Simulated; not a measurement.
Read the following structure.

Space group F-43m (No. 216). a = 5.452 Å, b = 5.452 Å, c = 5.452 Å, α = 90.00°, β = 90.00°, γ = 90.00°
| atom | site | symmetry | x | y | z |
| --- | --- | --- | --- | --- | --- |
| Ga | 4a | -43m | 0.0000 | 0.0000 | 0.0000 |
| P | 4c | -43m | 0.2500 | 0.7500 | 0.7500 |

**What would you see if this were drawn?**

The stoichiometry is GaP. Its lattice is face-centred cubic, its space group F-43m (No. 216). The structure is of the kind named zinc blende (sphalerite type). In the cell are 4 Ga, 4 P, which makes 4 formula units. The neighbours of Ga are four P in a tetrahedral arrangement at 2.36 Å. Each P atom is coordinated by four Ga in a tetrahedral arrangement at 2.36 Å. The bonds build a three-dimensional framework.

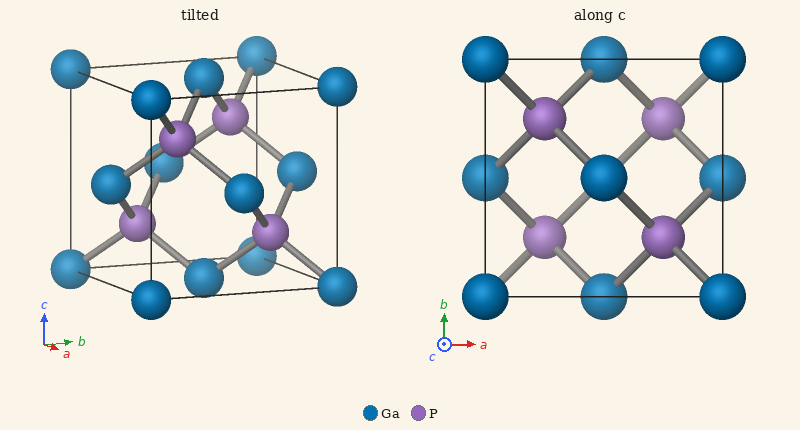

Structure drawing (ball-and-stick), viewed slightly off an axis and along the c axis. Lines trace the edges of the conventional unit cell.

The cell started as a structure based on an entry of the Materials Project. The geometry was optimised with DFT r2SCAN, scalar-relativistic, plane waves, PAW.

Time and hardware: a run of the r2SCAN cell relaxation behind this (2 atoms in its input) took 7.7 s on 8 threads of AMD EPYC (Zen 3), with a peak memory of 0.51 GiB. Command: `dft run input.yaml --threads 8 --pin off --max-ram 20480MiB --backend cpu --events-out ev --progress --plain --runs-dir out`. The host was shared, so the time is rough. The program was a development build.
